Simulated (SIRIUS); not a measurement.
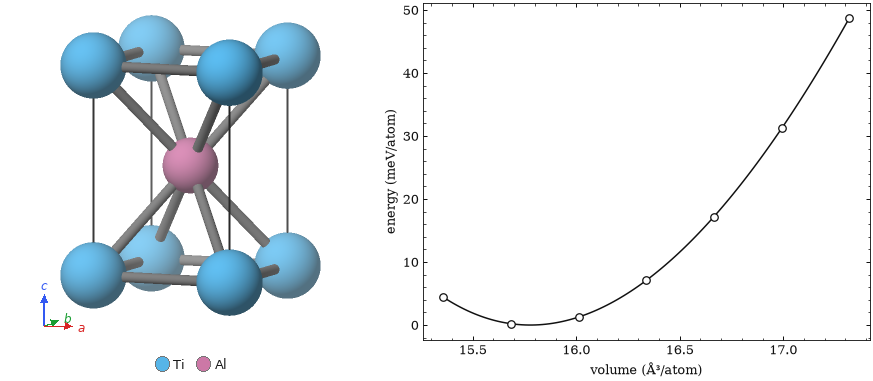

Plotted: energy against volume for TiAl, space group P4/mmm (No. 123). The conventional cell is drawn beside the plot.

The given structure:
```cif
data_structure
_symmetry_space_group_name_H-M 'P 1'
_symmetry_Int_Tables_number 1
_cell_length_a 2.8373
_cell_length_b 2.8373
_cell_length_c 4.0591
_cell_angle_alpha 90.000
_cell_angle_beta 90.000
_cell_angle_gamma 90.000
_cell_volume 32.68
loop_
_atom_site_label
_atom_site_type_symbol
_atom_site_fract_x
_atom_site_fract_y
_atom_site_fract_z
_atom_site_occupancy
Ti1 Ti 0.00000 0.00000 0.00000 1
Al1 Al 0.50000 0.50000 0.50000 1
```

Calculation (SIRIUS 7.10.0): plane-wave DFT, no spin polarisation; energies at scaled volumes of the given cell, shape and fractions fixed, counted from the fit's minimum, third-order Birch-Murnaghan fit. Level: PBEsol.

k mesh 9×9×7; occupations Fermi–Dirac; smearing width 0.05 eV; potentials dojo sr pbesol 0.4.1 standard; wave cutoff 1152 eV; density cutoff 4606 eV.

From this curve and the settings, what does the calculation give for the pressure at the same points?

The pressure falls from 3.43 GPa at volume 15.36 Å³/atom to −9.39 GPa at 17.32 Å³/atom, and changes sign near 15.78 Å³/atom.

```json
{"volume (Å³/atom)": "15.36", "pressure (GPa)": "3.43"}
{"volume (Å³/atom)": "15.68", "pressure (GPa)": "0.72"}
{"volume (Å³/atom)": "16.01", "pressure (GPa)": "-1.73"}
{"volume (Å³/atom)": "16.34", "pressure (GPa)": "-3.95"}
{"volume (Å³/atom)": "16.67", "pressure (GPa)": "-5.95"}
{"volume (Å³/atom)": "16.99", "pressure (GPa)": "-7.76"}
{"volume (Å³/atom)": "17.32", "pressure (GPa)": "-9.39"}
```

Keep in mind: the atomic fractions, and in a volume scan the shape, are frozen while scaling, which makes layered, chain and framework solids too stiff.

The PBEsol equation of state behind this (2 atoms in its input) took 5.8 min of wall time on one thread of Arm Neoverse V1. The host was shared with other jobs, which can slow a run.
